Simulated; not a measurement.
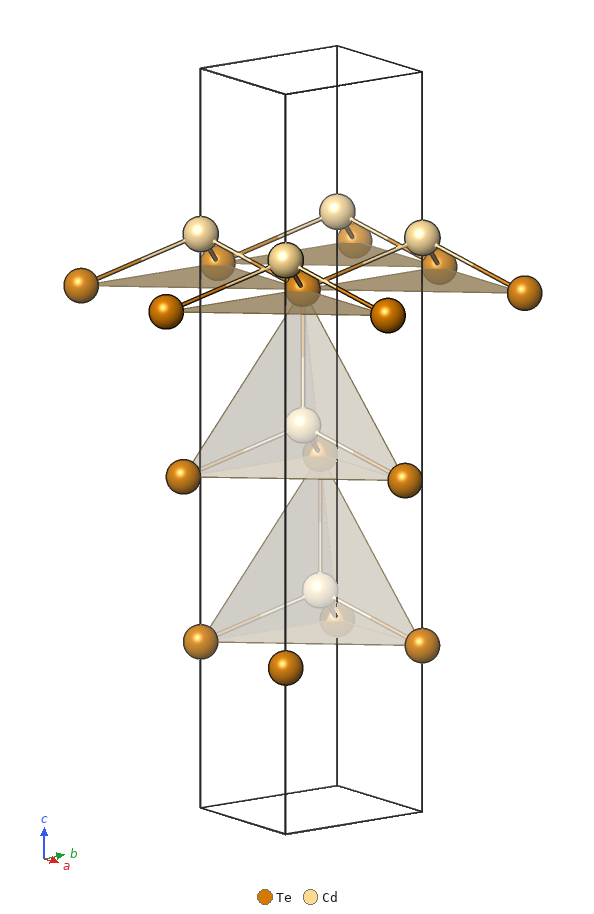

Shown here is a polyhedral view of the crystal, taken slightly off an axis. The outline marks the simulation cell. A few atoms beyond the faces are included. Cell: a = 4.679 Å, b = 4.679 Å, c = 15.596 Å, α = 90.00°, β = 90.00°, γ = 120.00°.

The structure is one of CdTe. Content of the cell: 3 Cd, 3 Te (Z = 3). Cd takes three kinds of site: 1b with four Te in a tetrahedral arrangement at about 2.9 Å; 1c with four Te in a tetrahedral arrangement at about 2.9 Å; 1a with three Te in a trigonal pyramidal arrangement at about 2.9 Å. Te takes three kinds of site: 1a with three Cd in a trigonal pyramidal arrangement at about 2.9 Å; 1b with four Cd in a tetrahedral arrangement at about 2.9 Å; 1c with four Cd in a tetrahedral arrangement at about 2.9 Å. The bonds build CdTe layers parallel to (001).

The model was built from a structure as deposited in the Crystallography Open Database, from which, or from its relaxed cell, a slab was cut. Earlier steps of the study, as a rule a relaxation of our own, may have changed the cell and positions, so they can lie some per cent off the listed ones. An electronic-structure calculation with the program was run on it.

At this level of theory the run's own cell isn't at rest (force components up to 0.8 eV/Å), so its distances can differ from those at equilibrium, the more so the softer the solid.

The PBE single point behind this (6 atoms in its input) needed 38 s on one thread of Intel Xeon at 2.5 GHz (Skylake/Cascade Lake), with a peak memory of 0.56 GiB. Command: `dft run input.yaml --threads 1 --pin off --max-ram 2560MiB --backend cpu --events-out ev --progress --plain --runs-dir out`. The host was shared with other jobs. The program was a development build.
